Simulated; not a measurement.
**CoO: single-point calculation (part 2 of 2)**

CoO (4 atoms in the cell); DFT PBE+U, scalar-relativistic, plane waves, PAW, Ueff = 3.32 eV on Co d, spin-polarised; cutoff 420 eV, 12×12×8 k-mesh, Gaussian smearing of 0.02 eV, collinear spins. The structure derives from a Materials Project entry. It belongs to a series of runs on one base structure; here: small parallel starting moments.

Geometry of the input (Å; fractional positions):
```
3.1976  0.0000  0.0000
-1.5988  2.7692  0.0000
0.0000  0.0000  5.2287
Co 0.0000  0.0000  0.0035
Co 0.3333  0.6667  0.5034
O  0.0000  0.0000  0.3716
O  0.3333  0.6667  0.8716
```

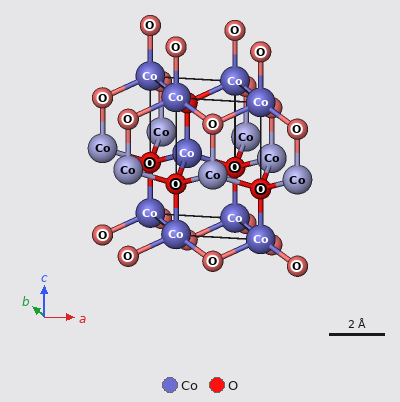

The input geometry (ball-and-stick view of the cell of the calculation, seen slightly off an axis; neighbours outside the cell are drawn fainter).

### What the program printed, continued
```
SCF iter   1: F=—  HF=-11387.304638 eV  |F-HF|=—  |Δ(HF+E_count)|=         —  Δρ=2.60e-1 (↑2.17e-1 ↓2.60e-1)  dr2=8.53e1  dr2_m=2.48e-1  M=0.442 μB ∫|m|=0.449 μB  β_m=0.30  ethr=3.10e-3  ⟨swp⟩=5.0  Hψ=27350  notcnv=0
preconditioner: auto → Kerker (q_TF=auto, 2.725 Å⁻¹)  [metal: Δε(μ)=0.007 eV  Ē_g=9.583 eV  σ=0.020 eV  W_gap=0.19  n_scr=22 (ndim 8)  ℏωp=29.9 eV  f_vac=0.000  D(μ)=3.78/eV (n_scr^D=36)]
spin=Collinear: Kerker preconditioning applied to the charge; magnetization (m = ρ↑ − ρ↓) channel mixes plain (no charge-response kernel on spin).
SCF iter   2: F=—  HF=-11379.267382 eV  |F-HF|=—  |Δ(HF+E_count)|=    8.04e0  Δρ=1.27e-1 (↑5.55e-2 ↓1.27e-1)  dr2=4.89e0  dr2_m=1.40e0  M=2.041 μB ∫|m|=2.041 μB  β_m=1.00  ethr=3.10e-3  ⟨swp⟩=3.1  Hψ=19995  notcnv=0  defer=315
SCF iter   3: F=—  HF=-11378.622426 eV  |F-HF|=—  |Δ(HF+E_count)|=   6.45e-1  Δρ=6.95e-2 (↑4.26e-2 ↓6.95e-2)  dr2=9.73e-1  dr2_m=8.66e-1  M=2.995 μB ∫|m|=2.996 μB  β_m=1.00  ethr=3.10e-3  ⟨swp⟩=2.9  Hψ=16903  notcnv=0  defer=309
SCF iter   4: F=—  HF=-11379.320946 eV  |F-HF|=—  |Δ(HF+E_count)|=   6.99e-1  Δρ=5.88e-2 (↑5.88e-2 ↓2.61e-2)  dr2=1.59e0  dr2_m=3.00e-1  M=3.572 μB ∫|m|=3.572 μB  β_m=1.00  ethr=2.12e-3  ⟨swp⟩=2.9  Hψ=17830  notcnv=0  defer=320
SCF iter   5: F=—  HF=-11379.641982 eV  |F-HF|=—  |Δ(HF+E_count)|=   3.21e-1  Δρ=6.04e-2 (↑4.54e-2 ↓6.04e-2)  dr2=2.27e-1  dr2_m=1.16e0  M=4.649 μB ∫|m|=4.649 μB  β_m=1.00  ethr=2.12e-3  ⟨swp⟩=2.3  Hψ=12599  notcnv=0  defer=324
SCF iter   6: F=—  HF=-11380.439758 eV  |F-HF|=—  |Δ(HF+E_count)|=   7.98e-1  Δρ=6.76e-2 (↑3.70e-2 ↓6.76e-2)  dr2=9.41e-1  dr2_m=1.02e0  M=5.798 μB ∫|m|=5.799 μB  β_m=1.00  ethr=4.94e-4  ⟨swp⟩=2.4  Hψ=13467  notcnv=0  defer=327
SCF iter   7: F=—  HF=-11381.249913 eV  |F-HF|=—  |Δ(HF+E_count)|=   8.10e-1  Δρ=3.33e-2 (↑1.52e-2 ↓3.33e-2)  dr2=8.65e-1  dr2_m=5.52e-2  M=6.000 μB ∫|m|=6.003 μB  β_m=1.00  ethr=4.94e-4  ⟨swp⟩=2.4  Hψ=12310  notcnv=0  defer=324
SCF iter   8: F=—  HF=-11381.907549 eV  |F-HF|=—  |Δ(HF+E_count)|=   6.58e-1  Δρ=7.63e-3 (↑5.65e-3 ↓7.63e-3)  dr2=5.45e-2  dr2_m=1.85e-3  M=6.000 μB ∫|m|=6.005 μB  β_m=0.30  ethr=4.94e-4  ⟨swp⟩=2.3  Hψ=14486  notcnv=0  defer=293
Mixer restart at iter 8: flushing history
spin-set hold released at iteration 8 (site moments contracting): the magnetisation degrees of freedom join the quasi-Newton model from the next iteration; the mixer history was flushed
SCF iter   9: F=—  HF=-11382.402038 eV  |F-HF|=—  |Δ(HF+E_count)|=   4.94e-1  Δρ=5.86e-3 (↑5.86e-3 ↓4.84e-3)  dr2=1.66e-2  dr2_m=5.16e-3  M=6.000 μB ∫|m|=6.005 μB  β_m=0.65  ethr=1.18e-4  ⟨swp⟩=2.2  Hψ=15412  notcnv=0  defer=285
SCF iter  10: F=—  HF=-11383.015614 eV  |F-HF|=—  |Δ(HF+E_count)|=   6.14e-1  Δρ=1.35e-2 (↑5.71e-3 ↓1.35e-2)  dr2=9.92e-2  dr2_m=8.41e-3  M=6.000 μB ∫|m|=6.008 μB  β_m=0.57  ethr=3.61e-5  ⟨swp⟩=3.2  Hψ=17367  notcnv=0  defer=280
SCF iter  11: F=—  HF=-11382.990802 eV  |F-HF|=—  |Δ(HF+E_count)|=   2.48e-2  Δρ=3.11e-3 (↑2.78e-3 ↓3.11e-3)  dr2=2.52e-3  dr2_m=2.96e-3  M=6.000 μB ∫|m|=6.008 μB  β_m=0.77  ethr=3.61e-5  ⟨swp⟩=3.0  Hψ=15997  notcnv=0  defer=280
SCF iter  12: F=—  HF=-11382.991953 eV  |F-HF|=—  |Δ(HF+E_count)|=   1.15e-3  Δρ=9.98e-4 (↑6.70e-4 ↓9.98e-4)  dr2=7.75e-4  dr2_m=1.20e-4  M=6.000 μB ∫|m|=6.008 μB  β_m=0.80  ethr=5.47e-6  ⟨swp⟩=2.7  Hψ=15350  notcnv=0  defer=276
SCF iter  13: F=—  HF=-11382.992083 eV  |F-HF|=—  |Δ(HF+E_count)|=   1.29e-4  Δρ=4.91e-4 (↑2.31e-4 ↓4.91e-4)  dr2=9.11e-5  dr2_m=2.09e-5  M=6.000 μB ∫|m|=6.008 μB  β_m=0.90  ethr=1.68e-6  ⟨swp⟩=2.1  Hψ=11888  notcnv=0  defer=276
SCF iter  14: F=—  HF=-11382.992198 eV  |F-HF|=—  |Δ(HF+E_count)|=   1.16e-4  Δρ=2.71e-4 (↑1.37e-4 ↓2.71e-4)  dr2=3.08e-5  dr2_m=5.10e-6  M=6.000 μB ∫|m|=6.008 μB  β_m=0.95  ethr=1.98e-7  ⟨swp⟩=2.0  Hψ=10810  notcnv=0  defer=276
SCF iter  15: F=—  HF=-11382.992236 eV  |F-HF|=—  |Δ(HF+E_count)|=   3.72e-5  Δρ=1.47e-4 (↑8.97e-5 ↓1.47e-4)  dr2=1.07e-5  dr2_m=9.39e-7  M=6.000 μB ∫|m|=6.008 μB  β_m=0.97  ethr=6.70e-8  ⟨swp⟩=2.0  Hψ=13217  notcnv=0  defer=276
SCF iter  16: F=—  HF=-11382.992240 eV  |F-HF|=—  |Δ(HF+E_count)|=   4.66e-6  Δρ=1.29e-4 (↑9.49e-5 ↓1.29e-4)  dr2=1.14e-5  dr2_m=3.73e-7  M=6.000 μB ∫|m|=6.008 μB  β_m=0.89  ethr=2.33e-8  ⟨swp⟩=2.0  Hψ=13348  notcnv=0  defer=276
SCF iter  17: F=—  HF=-11382.992239 eV  |F-HF|=—  |Δ(HF+E_count)|=   1.65e-6  Δρ=2.59e-5 (↑1.46e-5 ↓2.59e-5)  dr2=4.16e-7  dr2_m=4.21e-8  M=6.000 μB ∫|m|=6.008 μB  β_m=0.90  ethr=2.33e-8  ⟨swp⟩=2.4  Hψ=12063  notcnv=0  defer=276
SCF iter  18: F=—  HF=-11382.992239 eV  |F-HF|=—  |Δ(HF+E_count)|=   2.35e-7  Δρ=1.68e-5 (↑1.18e-5 ↓1.68e-5)  dr2=2.59e-7  dr2_m=7.89e-9  M=6.000 μB ∫|m|=6.008 μB  β_m=0.95  ethr=9.04e-10  ⟨swp⟩=2.1  Hψ=13147  notcnv=0  defer=276
SCF iter  19: F=-11382.992239 eV  HF=-11382.992239 eV  |F-HF|=2.56e-8  |Δ(HF+E_count)|=   4.48e-8  Δρ=7.72e-6 (↑6.70e-6 ↓7.72e-6)  dr2=8.26e-8  dr2_m=1.02e-9  M=6.000 μB ∫|m|=6.008 μB  ethr=2.17e-10  ⟨swp⟩=9.3  Hψ=50544  notcnv=0
SCF 1 converged in 19 iterations: F = -11382.992239 eV  dr2 = 8.26e-8
  greatest PAW one-centre occupation: 1.003 electrons in one spin orbital (limit 2), on the Co atom at site 0 (counted from 0), in its partial waves of l = 1
Symmetry: 3 space group operations
k-points: 202 of 1152 (time reversal used)
Initial density: read from a saved state, or passed on in memory by an earlier SCF of this step, an earlier step, the calling program or the single point that the run made first
Starting moments: Σ|m| = 1 μB on 2 of 4 sites; this step starts from the density that it was given
Initial wavefunctions: those read from a saved state, or passed on in memory by an earlier step or the calling program
iter 1 solved again at ethr=1.80e-10 eV; its pass at ethr=2.17e-6 eV (dr2=8.26e-8 eV) is discarded
SCF iter   1: F=—  HF=-11382.992239 eV  |F-HF|=—  |Δ(HF+E_count)|=         —  Δρ=7.72e-6 (↑6.70e-6 ↓7.72e-6)  dr2=8.26e-8  dr2_m=1.02e-9  M=6.000 μB ∫|m|=6.008 μB  ethr=1.80e-10  ⟨swp⟩=1.0  Hψ=55193  notcnv=0
preconditioner: auto → Resta (q_TF=auto, 2.725 Å⁻¹)  ε∞=9.0  [insulator: Δε(μ)=0.526 eV  Ē_g=10.589 eV  σ=0.020 eV  W_gap=1.00  n_scr=22 (ndim 8)  ℏωp=29.9 eV  f_vac=0.057  D(μ)=0.00/eV (n_scr^D=0)  ε∞_Penn≈9.0]
spin=Collinear: Resta preconditioning applied to the charge; magnetization (m = ρ↑ − ρ↓) channel mixes plain (no charge-response kernel on spin).
SCF iter   2: F=—  HF=-11382.983784 eV  |F-HF|=—  |Δ(HF+E_count)|=   8.45e-3  Δρ=1.41e-3 (↑6.05e-4 ↓1.41e-3)  dr2=9.32e-4  dr2_m=9.54e-5  M=6.000 μB ∫|m|=6.008 μB  ethr=2.17e-6  ⟨swp⟩=1.0  Hψ=49677  notcnv=0
SCF iter   3: F=—  HF=-11382.992236 eV  |F-HF|=—  |Δ(HF+E_count)|=   8.45e-3  Δρ=4.28e-5 (↑1.49e-5 ↓4.28e-5)  dr2=9.12e-7  dr2_m=1.09e-7  M=6.000 μB ∫|m|=6.008 μB  ethr=2.17e-6  ⟨swp⟩=1.0  Hψ=25877  notcnv=0
SCF iter   4: F=-11382.992239 eV  HF=-11382.992239 eV  |F-HF|=5.42e-10  |Δ(HF+E_count)|=   3.14e-6  Δρ=8.66e-7 (↑8.66e-7 ↓8.00e-7)  dr2=7.31e-10  dr2_m=2.34e-11  M=6.000 μB ∫|m|=6.008 μB  ethr=2.17e-10  ⟨swp⟩=1.0  Hψ=25048  notcnv=0
SCF 2 converged in 4 iterations: F = -11382.992239 eV  dr2 = 7.31e-10
  greatest PAW one-centre occupation: 1.003 electrons in one spin orbital (limit 2), on the Co atom at site 1 (counted from 0), in its partial waves of l = 1
an SCF along what the orbitals of the run's state read of its open shells (or to have them read: on a GPU, or by another smearing), with 3 of the crystal's symmetry operations given up (202 k-points in place of 131), reached no lower state that the run goes on to. This is no proof of a minimum
WARN: an SCF from antiferromagnetic starting moments (-2.61, 2.61, 0.00, 0.00 Bohr magnetons, atom by atom) was not made, by what the run has read of turns of its moments that order reads lower: the deck asks for what bars it, or types moments that do (magnetization.spin_polarized, in the input reference, names some of the keys), or the run goes by scf.lower_state_search: light, the default, which as a rule tries one only behind a close that has lost an order of both signs, or on which an open d or half-filled 4f shell of a PAW file has lost a moment that was set nearer to Hund's than to what is left; or, under a Hubbard U, one that names an f shell that the input leaves bare beside given moments, or a larger moment for a shell of low spin that is given one. standard, with a start from the atoms, tries one behind each close (in a relaxation, ahead of its steps or at their end). To set out from that order, type those moments (crystal.atoms[].spin; where shells were raised to Hund's moment, beside crystal.symmetry.detect: false) under scf.lower_state_search: light. The bands of the close that named these starting moments, or of the one ahead of a search that led to it (under cold or Methfessel-Paxton smearing those of the Gaussian ahead of it) read a cost of -125.53 meV for the turn to them, carried on from a small turn (-125.53 by the pairs of d shells alone)
SCF converged after 19 iterations
Magnetization: 6.0000 μB (26.0000 up, 20.0000 down)
Absolute magnetization: 6.0048 μB (∫|ρ↑−ρ↓|, with the PAW one-centre terms)
Spin contamination: 0.0081 ħ² per cell (⟨S²⟩ above its minimum at these occupations)
Per-site moments (μB) at R_I (Å): [(2.428414210951075, 0.7940086822655766), (2.428602887669506, 0.7941348144299109), (0.20870111789122883, 0.7940086822655766), (0.2087940078672466, 0.7941348144299109)]
Free energy (F): -11382.992239 eV
Harris-Foulkes:  -11382.992239 eV  (|F-HF|=2.56e-8)
Internal energy: -11382.992239 eV  (E = F + TS)
E sigma→0 (E₀):  -11382.992239 eV
Fermi energy:    10.816064 eV
--- Per-component energies (eV) ---
  E_band       = -762.089716
  E_kinetic    = 1238.453471
  E_local      = -7798.989266  (includes V_loc(G=0)·N_el)
  E_nonlocal   = 1027.619796
  E_hartree    = 3219.243345
  E_xc         = -457.944928
  E_vxc        = -588.369775  (∫ρ·V_xc dr)
  E_hubbard    = 1.242916  (on-site DFT+U / exact-exchange correction)
  E_vhub       = -21.769325  (the Hubbard potential's part of the band-sum identity)
  E_paw        = -3354.306025  (= ΣΔE_a)
  E_vpaw       = -1057.521814  (= ΣTr[D̂ρ^β])
  E_aug_tail   = 0.005251  (compensation charges beyond the density's cutoff)
  E_ewald      = -5258.316798
  E_smearing   = -0.000000  (= −TS)
  E_closure    = -0.000000  (closes the sum)
  Σ components = -11382.992239   (vs F -11382.992239, Δ=0.00e0)
--- Forces (eV/Å), atoms counted from 1 ---
  atom   1  Co     0.00000000    -0.00000000    -0.49466995
  atom   2  Co     0.00000000    -0.00000000    -0.48424208
  atom   3  O     -0.00000000     0.00000000     0.48857103
  atom   4  O     -0.00000000     0.00000000     0.49048178
  max |Σ_I F_I| component: 1.41e-4 eV/Å
--- Stress (GPa, compression-positive) ---
       10.491447      -0.000000      -0.000000
       -0.000000      10.491447       0.000000
       -0.000000       0.000000      13.784567
  P = ⅓ Tr σ = 11.5892 GPa (115.892 kbar)
--- Band table (eV; the first three rows and the last of 262) ---
  k-point 0 ↑: bands = ["-85.8762", "-85.8751", "-49.2171", "-49.1973", "-49.1330", "-49.1330", "-49.1297", "-49.1297", "-8.6233", "-8.0191", "3.8366", "3.9995", "3.9995", "4.0534", "4.4439", "4.4439", "6.5744", "6.8388", "6.8388", "7.0692", "7.0692", "9.6395", "9.6395", "10.4568", "10.5528", "10.5528", "11.0788", "16.3394", "18.0670"]
  k-point 1 ↑: bands = ["-85.8762", "-85.8752", "-49.2163", "-49.1980", "-49.1328", "-49.1328", "-49.1299", "-49.1299", "-8.5999", "-8.0416", "3.8028", "3.9645", "4.0112", "4.0112", "4.4202", "4.4202", "6.7760", "6.8546", "6.8546", "7.0711", "7.0711", "9.6702", "9.6702", "10.1477", "10.5159", "10.5159", "11.4523", "15.9932", "18.4036"]
  k-point 2 ↑: bands = ["-85.8760", "-85.8752", "-49.2142", "-49.2002", "-49.1325", "-49.1325", "-49.1302", "-49.1302", "-8.5334", "-8.1057", "3.7202", "3.7887", "4.0465", "4.0465", "4.3569", "4.3569", "6.8975", "6.8975", "7.0698", "7.0698", "7.2735", "9.6647", "9.7613", "9.7613", "10.4119", "10.4119", "12.1040", "15.2911", "19.0943"]
  k-point 130 ↓: bands = ["-82.7022", "-82.7019", "-46.0685", "-46.0684", "-46.0566", "-46.0563", "-46.0542", "-46.0540", "-7.3580", "-7.3543", "5.0030", "5.0034", "5.3642", "5.3671", "7.0029", "7.0038", "9.2907", "9.2913", "9.3922", "9.3936", "12.1893", "12.1902", "13.0912", "13.0918", "13.7115", "13.7128", "19.2933", "19.2967", "19.6854"]
Occupation matrices written to [file]
--- Löwdin populations: 4 sites ---
  site symbol       q [e]    m [muB]
     0     Co     15.8225     2.6360
     1     Co     15.8224     2.6360
     2      O      7.0396     0.3270
     3      O      7.0395     0.3270
  spilling = 0.006001 (of n_electrons = 46.000000)
```

### File populations.tsv
```
# site	symbol	l	j	q_up	q_dn
# orbitals = lowdin
# n_electrons = 46.000000
# spilling = 0.006001
# projection_atom_Co: [Ne] 3s2 3p6 3d7 4s2
# projection_atom_O: [He] 2s2 2p4
0	Co	0_3S	-	0.996420	0.996508
0	Co	0_4S	-	0.257060	0.240043
0	Co	1_3P	-	2.999165	2.998088
0	Co	2_3D	-	4.976598	2.358574
1	Co	0_3S	-	0.996419	0.996507
1	Co	0_4S	-	0.257009	0.240000
1	Co	1_3P	-	2.999164	2.998087
1	Co	2_3D	-	4.976598	2.358594
2	O	0_2S	-	0.928165	0.888714
2	O	1_2P	-	2.755095	2.467583
3	O	0_2S	-	0.928209	0.888766
3	O	1_2P	-	2.755059	2.467502
```

### Summary

```csv
quantity,value
outcome,converged
space group (tolerance 0.01 Å),P6₃mc (186)
electrons treated,46
free energy,−11382.9922 eV
Fermi energy,10.816 eV
gap on the k-point mesh,0.53 eV
net moment of the cell,6.00 μB
integrated absolute moment,6.00 μB
pressure,11.59 GPa
largest force (length of the vector),0.495 eV/Å
hardware,"1 thread of Intel Xeon @ 2.70GHz, 189 GiB of memory available, shared host"
wall time,2.6 min
peak memory,1.7 GiB
```

### Remarks

The electronic state found may not be the lowest one. Warnings of the run: another magnetic order may lie lower. The cell is under a pressure of 11.6 GPa at this level, so it is not at its volume of zero pressure.
